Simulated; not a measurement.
## Field-gradient calculation of W2H2O7 (charge +10) (part 1 of 2)

The run: field-gradient calculation of W2H2O7 (Fdd2, 22 atoms in the cell, total charge +10). Method and program: DFT, PBE, plane waves, PAW, no spin polarisation.

The structure derives from a Materials Project entry. Some settings of this run were made unusual or wrong on purpose.

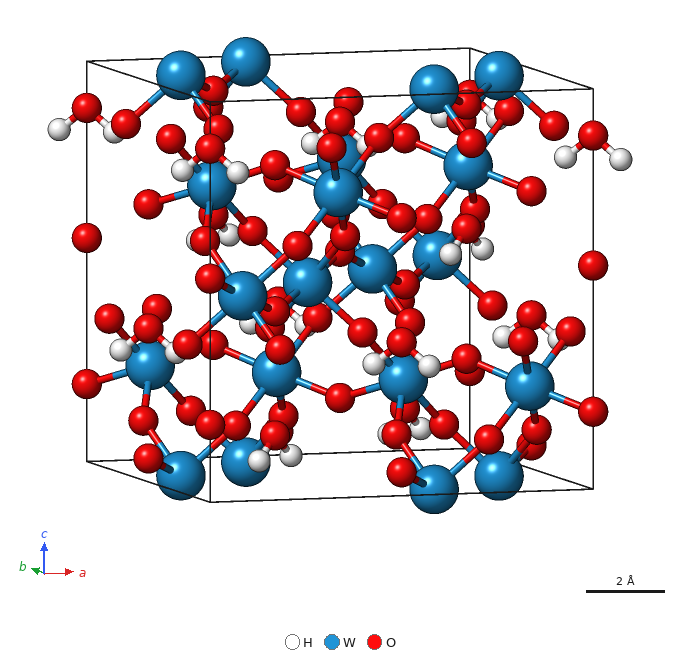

The input geometry (ball-and-stick view of the cell 4 times as large as that of the calculation, set on its symmetry axes, seen slightly off an axis).

Input:
```yaml
crystal:
  lattice:
    - [0.0, 5.214186, 5.213129]
    - [5.210436, 0.0, 5.213129]
    - [5.210436, 5.214186, 0.0]
  atoms:
    - { symbol: H, position: [0.930508, 0.722101, 0.164149] }
    - { symbol: H, position: [0.722101, 0.930508, 0.183242] }
    - { symbol: H, position: [0.066758, 0.085851, 0.527899] }
    - { symbol: H, position: [0.085851, 0.066758, 0.319492] }
    - { symbol: W, position: [0.499165, 0.498542, 0.251702] }
    - { symbol: W, position: [0.499409, 0.998298, 0.751458] }
    - { symbol: W, position: [0.498542, 0.499165, 0.750591] }
    - { symbol: W, position: [0.998298, 0.499409, 0.750835] }
    - { symbol: O, position: [0.808142, 0.44228, 0.691948] }
    - { symbol: O, position: [0.44228, 0.808142, 0.05763] }
    - { symbol: O, position: [0.80851, 0.80851, 0.69149] }
    - { symbol: O, position: [0.443419, 0.443419, 0.056581] }
    - { symbol: O, position: [0.807769, 0.44297, 0.057308] }
    - { symbol: O, position: [0.44297, 0.807769, 0.691953] }
    - { symbol: O, position: [0.19237, 0.558052, 0.80772] }
    - { symbol: O, position: [0.558052, 0.19237, 0.441858] }
    - { symbol: O, position: [0.193419, 0.193419, 0.806581] }
    - { symbol: O, position: [0.55851, 0.55851, 0.44149] }
    - { symbol: O, position: [0.192692, 0.558047, 0.442231] }
    - { symbol: O, position: [0.558047, 0.192692, 0.80703] }
    - { symbol: O, position: [0.883312, 0.883312, 0.116688] }
    - { symbol: O, position: [0.133312, 0.133312, 0.366688] }
kpoints:
  mp_grid: { grid: [4, 4, 4] }
scf:
  occupations: { method: fermi_dirac, width: 0.02 }
  max_iter: 60
hamiltonian:
  xc: pbe
  pseudopotentials: { kind: paw }
output:
  forces: true
  stress: true
  populations: true
  efg:
    quadrupole_moments_barn: { H: 0.00285783, O: -0.02558 }
    contact_densities: true
total_charge: 10
```

Run on 1 thread of Arm Neoverse V2, 24 GiB of memory available, shared host.

Command:
```bash
dft run input.yaml --threads 1 --pin off --max-ram 2560MiB --backend cpu --events-out ev --progress --plain --runs-dir out
```

Output:
```
W: output.efg is read without spin–orbit coupling, which moves field gradients at and beside such atoms by some per cent and up to a factor of two; PAW files take it under magnetization.noncollinear and magnetization.spin_orbit
Engine: dft, aarch64-unknown-linux-gnu
Pseudopotentials: kind: paw
Pseudopotential: H, paw, valence charge 1, recommended cutoff 420 eV (normal), H.paw
Pseudopotential: W, paw, valence charge 14, recommended cutoff 420 eV (normal), W.paw
Pseudopotential: O, paw, valence charge 6, recommended cutoff 420 eV (normal), O.paw
Functional definition: PBE
  parameter kappa = 0.804
  parameter beta = 0.06672455060314922
  exchange = pbe_x(kappa = kappa, mu = beta*pi^2/3)
  correlation = pbe_c(beta = beta)
Crystal: 22 atoms, lattice volume = 283.262 Å³
Basis set: ecut = 420 eV, 5577 PW (Γ), exchange–correlation on 100×100×100 points (8 copies of the dense FFT grid, shifted against one another)
Bands: 89, of which v1, the nominal top of the filled ones, is band 67 counted from 1 (66 counted from 0)
Symmetry: 4 space group operations
Space group: Fdd2 (ITA 43), of the structure as read, at distance tolerance 6.6e-5 Å
k-points: 18 of 64 (time reversal used)
Non-local potential: H, projectors of the file, l = 0: 2, l = 1: 1
Non-local potential: W, projectors of the file, l = 0: 3, l = 1: 2, l = 2: 2, l = 3: 1
Non-local potential: O, projectors of the file, l = 0: 2, l = 1: 2, l = 2: 1
PAW form: soft (Blöchl's): semilocal exchange-correlation on the pseudo side does not see the compensation charge
PAW one-centre angular grid: H, 110 points (default); XC on 64 Gauss nodes
PAW one-centre angular grid: W, 590 points (default); XC on 64 Gauss nodes
PAW one-centre angular grid: O, 110 points (default); XC on 64 Gauss nodes
Initial density: superposition of atomic densities (neutral atoms scaled as one to the charged cell's electrons: chi_scale 0, normalization atom), corrected by the library's trained network
Initial wavefunctions: pseudopotential atomic-orbital guess
Functional: x = pbe(κ = 0.804, μ = 0.2195149727645171), c = pbe(β = 0.06672455060314922)
SCF iter   1: F=—  HF=-49632.400481 eV  |F-HF|=—  |Δ(HF+E_count)|=         —  Δρ=2.41e-1  dr2=4.01e2  ethr=1.77e-3  ⟨swp⟩=8.8  Hψ=7101  notcnv=0  defer=142
preconditioner: auto → LDOS  [metal: Δε(μ)=0.001 eV  Ē_g=9.989 eV  σ=0.020 eV  W_gap=0.01  n_scr=58 (ndim 8)  ℏωp=22.3 eV  f_vac=0.224  D(μ)=49.21/eV (n_scr^D=868)  β→1.0]
SCF iter   2: F=—  HF=-49604.748314 eV  |F-HF|=—  |Δ(HF+E_count)|=    2.77e1  Δρ=2.48e-1  dr2=1.37e2  ethr=1.77e-3  ⟨swp⟩=3.4  Hψ=4193  notcnv=0  defer=296
SCF iter   3: F=—  HF=-49595.808675 eV  |F-HF|=—  |Δ(HF+E_count)|=    8.94e0  Δρ=1.30e-1  dr2=6.86e1  ethr=1.77e-3  ⟨swp⟩=3.9  Hψ=4220  notcnv=0  defer=198
SCF iter   4: F=—  HF=-49577.545959 eV  |F-HF|=—  |Δ(HF+E_count)|=    1.83e1  Δρ=4.17e-2  dr2=8.82e0  ethr=1.77e-3  ⟨swp⟩=3.0  Hψ=3834  notcnv=0  defer=198
SCF iter   5: F=—  HF=-49578.528285 eV  |F-HF|=—  |Δ(HF+E_count)|=   9.82e-1  Δρ=8.66e-2  dr2=1.97e1  ethr=1.77e-3  ⟨swp⟩=2.0  Hψ=2935  notcnv=0  defer=198  recentre
SCF iter   6: F=—  HF=-49581.322050 eV  |F-HF|=—  |Δ(HF+E_count)|=    2.79e0  Δρ=9.36e-2  dr2=3.50e1  ethr=1.77e-3  ⟨swp⟩=2.0  Hψ=2844  notcnv=0  defer=209
SCF iter   7: F=—  HF=-49578.771488 eV  |F-HF|=—  |Δ(HF+E_count)|=    2.55e0  Δρ=9.06e-2  dr2=2.99e1  ethr=1.77e-3  ⟨swp⟩=2.0  Hψ=2125  notcnv=0  defer=198
SCF iter   8: F=—  HF=-49577.314772 eV  |F-HF|=—  |Δ(HF+E_count)|=    1.46e0  Δρ=6.65e-2  dr2=1.53e1  ethr=1.77e-3  ⟨swp⟩=2.2  Hψ=2496  notcnv=0  defer=198
SCF iter   9: F=—  HF=-49576.487605 eV  |F-HF|=—  |Δ(HF+E_count)|=   8.27e-1  Δρ=2.75e-2  dr2=2.93e0  ethr=1.77e-3  ⟨swp⟩=1.3  Hψ=1732  notcnv=0  defer=198
SCF iter  10: F=—  HF=-49576.467885 eV  |F-HF|=—  |Δ(HF+E_count)|=   1.97e-2  Δρ=1.26e-2  dr2=5.24e-1  ethr=1.77e-3  ⟨swp⟩=1.0  Hψ=1542  notcnv=0  defer=198
SCF iter  11: F=—  HF=-49576.474407 eV  |F-HF|=—  |Δ(HF+E_count)|=   6.52e-3  Δρ=1.90e-2  dr2=1.35e0  ethr=3.91e-4  ⟨swp⟩=1.1  Hψ=1405  notcnv=0  defer=198  recentre
SCF iter  12: F=—  HF=-49576.472859 eV  |F-HF|=—  |Δ(HF+E_count)|=   1.55e-3  Δρ=1.75e-2  dr2=1.09e0  ethr=3.91e-4  ⟨swp⟩=1.0  Hψ=1404  notcnv=0  defer=198
SCF iter  13: F=—  HF=-49576.482117 eV  |F-HF|=—  |Δ(HF+E_count)|=   9.26e-3  Δρ=2.52e-2  dr2=2.30e0  ethr=3.91e-4  ⟨swp⟩=1.0  Hψ=1716  notcnv=0  defer=198
SCF iter  14: F=—  HF=-49576.465301 eV  |F-HF|=—  |Δ(HF+E_count)|=   1.68e-2  Δρ=6.35e-3  dr2=1.45e-1  ethr=3.91e-4  ⟨swp⟩=1.0  Hψ=1542  notcnv=0  defer=198
SCF iter  15: F=—  HF=-49576.464151 eV  |F-HF|=—  |Δ(HF+E_count)|=   1.15e-3  Δρ=1.85e-3  dr2=1.24e-2  ethr=1.09e-4  ⟨swp⟩=1.2  Hψ=1413  notcnv=0  defer=198
SCF iter  16: F=—  HF=-49576.464021 eV  |F-HF|=—  |Δ(HF+E_count)|=   1.30e-4  Δρ=1.05e-4  dr2=4.22e-5  ethr=9.28e-6  ⟨swp⟩=1.7  Hψ=1467  notcnv=0  defer=198
SCF iter  17: F=—  HF=-49576.463738 eV  |F-HF|=—  |Δ(HF+E_count)|=   2.83e-4  Δρ=1.91e-4  dr2=1.23e-4  ethr=3.15e-8  ⟨swp⟩=2.0  Hψ=1841  notcnv=0  defer=198
SCF iter  18: F=—  HF=-49576.463738 eV  |F-HF|=—  |Δ(HF+E_count)|=   7.89e-7  Δρ=3.48e-5  dr2=3.52e-6  ethr=3.15e-8  ⟨swp⟩=1.0  Hψ=1404  notcnv=0  defer=198
SCF iter  19: F=—  HF=-49576.463738 eV  |F-HF|=—  |Δ(HF+E_count)|=   2.26e-9  Δρ=9.12e-6  dr2=1.96e-7  ethr=2.62e-9  ⟨swp⟩=2.0  Hψ=1542  notcnv=0  defer=198
SCF iter  20: F=—  HF=-49576.463738 eV  |F-HF|=—  |Δ(HF+E_count)|=   6.93e-9  Δρ=1.02e-5  dr2=3.29e-7  ethr=7.46e-11  ⟨swp⟩=13.5  Hψ=8547  notcnv=0
SCF iter  21: F=-49576.463738 eV  HF=-49576.463738 eV  |F-HF|=2.80e-9  |Δ(HF+E_count)|=   3.06e-9  Δρ=1.23e-6  dr2=4.05e-9  ethr=7.46e-11  ⟨swp⟩=2.8  Hψ=4189  notcnv=0
SCF 1 converged in 21 iterations: F = -49576.463738 eV  dr2 = 4.05e-9
  greatest PAW one-centre occupation: 1.000 electrons in one spin orbital (limit 2), on the W atom at site 7 (counted from 0), in its partial waves of l = 0
```

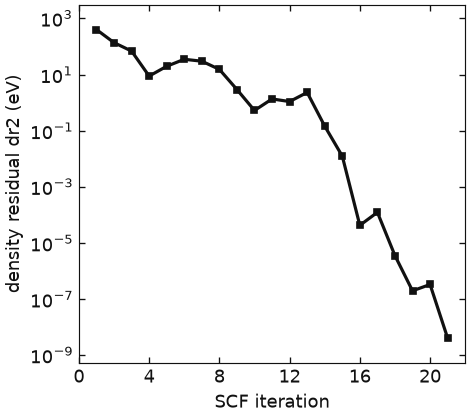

Convergence of the self-consistent field: density residual dr2 against the SCF iteration. The residual falls unevenly and jumps up by a factor of two or more 4 times on the way down.

```
SCF converged after 21 iterations
Free energy (F): -49576.463738 eV
Harris-Foulkes:  -49576.463738 eV  (|F-HF|=2.80e-9)
Internal energy: -49576.397909 eV  (E = F + TS)
E sigma→0 (E₀):  -49576.430823 eV
Entropy (-TS):   -0.065829 eV (-2.992 meV/atom)
Fermi energy:    1.333560 eV
--- Per-component energies (eV) ---
  E_band       = -1947.443046
  E_kinetic    = 4067.879176
  E_local      = -13893.596835  (includes V_loc(G=0)·N_el)
  E_nonlocal   = 645.701712
  E_hartree    = 5172.093037
  E_xc         = -2010.245318
  E_vxc        = -2152.610286  (∫ρ·V_xc dr)
  E_paw        = -36428.547734  (= ΣΔE_a)
  E_vpaw       = -959.030264  (= ΣTr[D̂ρ^β])
  E_aug_tail   = 0.026806  (compensation charges beyond the density's cutoff)
  E_ewald      = -7129.708754
  E_smearing   = -0.065829  (= −TS)
  E_closure    = -0.000000  (closes the sum)
  E_deformation_potential = 121.967976  (in the stress; not in F)
  Σ components = -49576.463738   (vs F -49576.463738, Δ=0.00e0)
--- Forces (eV/Å), atoms counted from 1 ---
  atom   1  H     -1.43885596     1.25420144    -1.11633970
  atom   2  H      1.43885596    -1.25420144    -1.11633970
  atom   3  H      1.43885596     1.25420144    -1.11633970
  atom   4  H     -1.43885596    -1.25420144    -1.11633970
  atom   5  W     -0.03090559    -0.00714171    -0.07100011
  atom   6  W      0.03090559    -0.00714171    -0.07100011
  atom   7  W      0.03090559     0.00714171    -0.07100011
  atom   8  W     -0.03090559     0.00714171    -0.07100011
  atom   9  O     -0.05058482    -0.03033913    -0.01739115
  atom  10  O      0.05058482     0.03033913    -0.01739115
  atom  11  O      0.00000000    -0.00000000    -0.07915982
  atom  12  O      0.00000000    -0.00000000    -0.06923448
  atom  13  O      0.02411681     0.10234840    -0.02231476
  atom  14  O     -0.02411681    -0.10234840    -0.02231476
  atom  15  O      0.05058482    -0.03033913    -0.01739115
  atom  16  O     -0.05058482     0.03033913    -0.01739115
  atom  17  O      0.00000000     0.00000000    -0.06923448
  atom  18  O      0.00000000     0.00000000    -0.07915982
  atom  19  O      0.02411681    -0.10234840    -0.02231476
  atom  20  O     -0.02411681     0.10234840    -0.02231476
  atom  21  O     -0.00000000     0.00000000     2.60246485
  atom  22  O      0.00000000     0.00000000     2.60246485
  max |Σ_I F_I| component: 4.18e-5 eV/Å
--- Stress (GPa, compression-positive) ---
        4.731380      -0.000000      -0.000000
       -0.000000       3.626294       0.000000
       -0.000000       0.000000       4.253718
  P = ⅓ Tr σ = 4.2038 GPa (42.038 kbar)
```

Run time: the run behind this (22 atoms in its input) took 1.7 min on one thread of Arm Neoverse V2. The machine was shared, so the time is rough. The program was a development build.
